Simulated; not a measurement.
# Energy of TiAl along an even scaling of the cell

System: TiAl (P-6m2, 2 atoms in the cell).
Method: Kohn-Sham DFT of a periodic cell, r2SCAN, built-in PAW, no spin polarisation.

The 6 runs differ only in the geometry, by an even scaling of the cell at fixed fractional positions. The structure derives from a Materials Project entry.

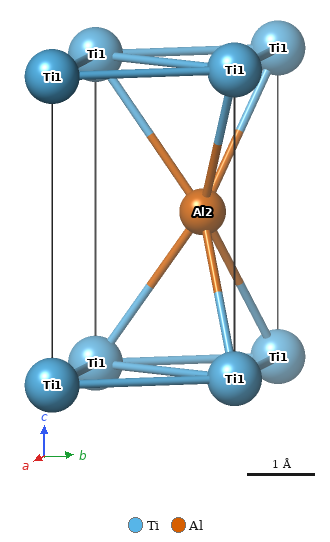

Figure 1. The structure of run 4 (ball-and-stick view of the cell of the calculation, seen slightly off an axis; atoms are numbered from 1 in the order of the input).

## Input of run 4
```yaml
crystal:
  lattice:
    - [2.8862512777, 0.0, 0.0]
    - [-1.4431256388, 2.4995669282, 0.0]
    - [0.0, 0.0, 4.709064585]
  atoms:
    - { symbol: Ti, position: [0.0, 0.0, 0.0] }
    - { symbol: Al, position: [0.3333333333, 0.6666666667, 0.5] }
hamiltonian:
  xc: r2scan
  pseudopotentials: { kind: paw }
kpoints:
  mp_grid: { grid: [11, 11, 6] }
scf:
  occupations: { method: fermi_dirac, width: 0.05 }
output:
  forces: true
  stress: true
  eigenvalues: true
```

Command:
```bash
dft run input.yaml --threads 2 --pin off --max-ram 5632MiB --backend cpu --events-out ev --progress --plain --runs-dir out
```

Run 3 differs from it as follows:
```diff
-    - [2.8862512777, 0.0, 0.0]
-    - [-1.4431256388, 2.4995669282, 0.0]
-    - [0.0, 0.0, 4.709064585]
+    - [2.8672622327, 0.0, 0.0]
+    - [-1.4336311163, 2.4831219328, 0.0]
+    - [0.0, 0.0, 4.678083]
```

## Results, with one run withheld

```csv
run,volume per atom (Å³),"free energy per atom, from the lowest run given (meV)",pressure (GPa)
1,15.987,5.16,3.77
2,16.320,0.00,1.24
3,16.653,?,?
4,16.986,4.29,−3.16
5,17.320,12.88,−5.07
6,17.653,25.24,−6.80
```

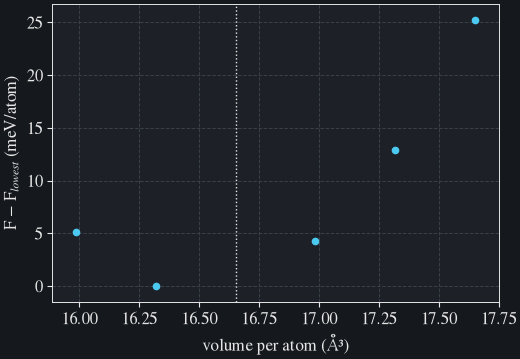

Figure 2. Free energy per atom of the runs given; the dotted line marks run 3.

What should run 3 give?

A cubic polynomial in V^(−2/3) (the Birch–Murnaghan form), fitted to the 5 runs given, misses them by at most 0.01 meV per atom. With x = V^(−2/3) − 0.15224 Å⁻², it reads F = 1.7385 − 2310 x + 5.5575e+05 x² − 4.9549e+05 x³ (meV per atom). At run 3 it gives −0.14 meV per atom, and the run itself gives −0.14. The slope of the fit gives a pressure −dF/dV of −1.06 GPa there, and the run prints −1.07 GPa. The fit has its minimum at 16.495 Å³ per atom, where V d²F/dV² gives 114 GPa. Cell shape and fractional positions are held, so this is the stiffness under even scaling; the relaxed bulk modulus wasn't computed.

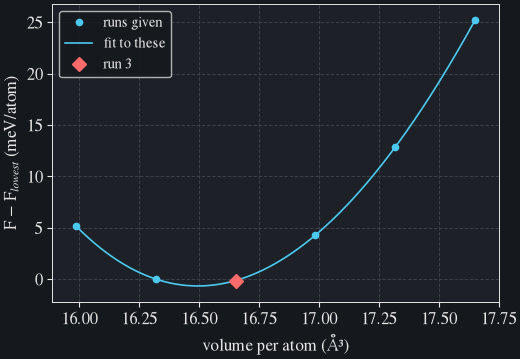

Figure 3. The fit and the withheld run.

## Output, shortened to warnings, some set-up lines, iterations and results (run 3)
```
Basis set: ecut = 500 eV, 833 PW (Γ), exchange–correlation on 96×96×144 points (64 copies of the dense FFT grid, shifted against one another)
Symmetry: 12 space group operations
k-points: 64 of 726 (time reversal used)
Initial density: superposition of atomic densities (neutral atoms: chi_scale 0, normalization atom), corrected by the library's trained network
[...]
SCF iter   1: F=—  HF=-3045.325451 eV  |F-HF|=—  |Δ(HF+E_count)|=         —  Δρ=1.81e-2  dr2=1.64e-1  dr2_τ=1.40e-2  ethr=1.77e-3  ⟨swp⟩=5.0  Hψ=3934  notcnv=0
SCF iter   2: F=—  HF=-3045.330678 eV  |F-HF|=—  |Δ(HF+E_count)|=   5.23e-3  Δρ=3.73e-3  dr2=3.31e-3  dr2_τ=1.90e-3  ethr=1.09e-3  ⟨swp⟩=2.9  Hψ=1885  notcnv=0  defer=4
SCF iter   3: F=—  HF=-3045.331477 eV  |F-HF|=—  |Δ(HF+E_count)|=   7.99e-4  Δρ=2.00e-3  dr2=8.68e-4  dr2_τ=1.24e-4  ethr=2.21e-5  ⟨swp⟩=2.8  Hψ=1354  notcnv=0  defer=4
SCF iter   4: F=—  HF=-3045.332029 eV  |F-HF|=—  |Δ(HF+E_count)|=   5.53e-4  Δρ=6.14e-4  dr2=3.62e-4  dr2_τ=4.54e-6  ethr=5.79e-6  ⟨swp⟩=2.9  Hψ=1480  notcnv=0  defer=4
SCF iter   5: F=—  HF=-3045.331982 eV  |F-HF|=—  |Δ(HF+E_count)|=   4.72e-5  Δρ=1.34e-4  dr2=5.30e-6  dr2_τ=8.89e-7  ethr=2.41e-6  ⟨swp⟩=1.8  Hψ=868  notcnv=0  defer=4
SCF iter   6: F=—  HF=-3045.331985 eV  |F-HF|=—  |Δ(HF+E_count)|=   2.33e-6  Δρ=2.80e-5  dr2=1.65e-7  dr2_τ=3.47e-8  ethr=3.53e-8  ⟨swp⟩=2.6  Hψ=1126  notcnv=0  defer=4
SCF iter   7: F=-3045.331985 eV  HF=-3045.331985 eV  |F-HF|=2.21e-9  |Δ(HF+E_count)|=   5.76e-8  Δρ=4.92e-6  dr2=8.54e-9  dr2_τ=3.79e-10  ethr=6.67e-10  ⟨swp⟩=4.4  Hψ=2361  …
SCF 1 converged in 7 iterations: F = -3045.331985 eV  dr2 = 8.54e-9
SCF converged after 7 iterations
Free energy (F): -3045.331985 eV
Harris-Foulkes:  -3045.331985 eV  (|F-HF|=2.21e-9)
Internal energy: -3045.309739 eV  (E = F + TS)
E sigma→0 (E₀):  -3045.320862 eV
Entropy (-TS):   -0.022246 eV (-11.123 meV/atom)
Fermi energy:    10.387750 eV
--- Per-component energies (eV) ---
  E_band       = -184.151910
  E_kinetic    = 295.594886
  E_local      = -1152.470038  (includes V_loc(G=0)·N_el)
  E_nonlocal   = 17.100453
  E_hartree    = 496.461358
  E_xc         = -129.763187
  E_vxc        = -164.072892  (∫ρ·V_xc dr)
  E_paw        = -1529.936245  (= ΣΔE_a)
  E_vpaw       = -183.550963  (= ΣTr[D̂ρ^β])
  E_aug_tail   = 0.000093  (compensation charges beyond the density's cutoff)
  E_vtau       = 10.320506  (kinetic-family band-sum trace: ∫τ·v_τ [+ j·A + Jᵃ·Aᵃ] dr)
  E_ewald      = -1041.983494
  E_core_change = -0.313565  (= ΣΔE_core)
  E_smearing   = -0.022246  (= −TS)
  E_closure    = -0.000000  (closes the sum)
  Σ components = -3045.331985   (vs F -3045.331985, Δ=0.00e0)
--- Forces (eV/Å), atoms counted from 1 ---
  atom   1  Ti    -0.00000000     0.00000000     0.00000000
  atom   2  Al     0.00000000     0.00000000    -0.00000000
  max |Σ_I F_I| component: 4.76e-17 eV/Å
--- Stress (GPa, compression-positive) ---
       -0.296520      -0.000000       0.000000
       -0.000000      -0.296520       0.000000
        0.000000       0.000000      -2.608566
  P = ⅓ Tr σ = -1.0672 GPa (-10.672 kbar)
```

Run times: 6 timed runs behind this (r2SCAN single point; inputs of 2 atoms) needed 2.6 to 3 s of wall time each (median 2.7 s), on 2 threads of Arm Neoverse V2. The hosts were shared with other jobs. The program was a development build.
